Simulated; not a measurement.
System: CsS, space group Immm (No. 71).

Structure:
```yaml
crystal:
  lattice:
    - [-2.55943, 3.62508, 4.40079]
    - [2.55943, -3.62508, 4.40079]
    - [2.55943, 3.62508, -4.40079]
  atoms:
    - { symbol: Cs, position: [0.76883, 0.26883, 0.50000] }
    - { symbol: Cs, position: [0.23117, 0.73117, 0.50000] }
    - { symbol: S, position: [0.85458, 0.00000, 0.85458] }
    - { symbol: S, position: [0.14542, 0.00000, 0.14542] }
```

Method: Born effective charges by linear response at the zone centre, in units of the proton charge, Cartesian axes of the given cell; DFT, PBEsol, plane waves, PAW. Level: PBEsol, no spin polarisation.

```
            setting   value
periodic directions       3
         potentials     PAW
        wave cutoff  420 eV
             k mesh   6×6×6
```

Predict the mean Born effective charge of each atom. The cases: Cs 1; Cs 2; S 1; S 2.

All are equal in size, 1.20 e, and the charges add up to 0.00 e. Cs 1, Cs 2, S 1 and S 2 are equally anisotropic; for Cs 1: its diagonal components run from 1.13 to 1.28 e.

```json
{"atom": "Cs 1", "mean Born effective charge (e)": "1.20", "Born charge xx (e)": "1.281", "Born charge zz (e)": "1.178"}
{"atom": "Cs 2", "mean Born effective charge (e)": "1.20", "Born charge xx (e)": "1.281", "Born charge zz (e)": "1.178"}
{"atom": "S 1", "mean Born effective charge (e)": "-1.20", "Born charge xx (e)": "-1.281", "Born charge zz (e)": "-1.178"}
{"atom": "S 2", "mean Born effective charge (e)": "-1.20", "Born charge xx (e)": "-1.281", "Born charge zz (e)": "-1.178"}
```

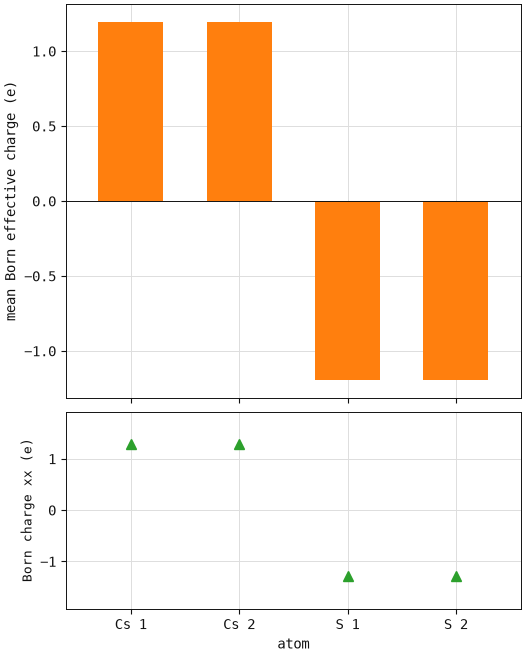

Time and hardware: the PBEsol phonon run behind this took 7.7 min of wall time on 2 threads (processor not recorded). The command was `dft run input.yaml --threads 2 --pin off --max-ram 2211MiB --backend cpu --events-out ev --progress --plain --runs-dir out`. The program was a development build.
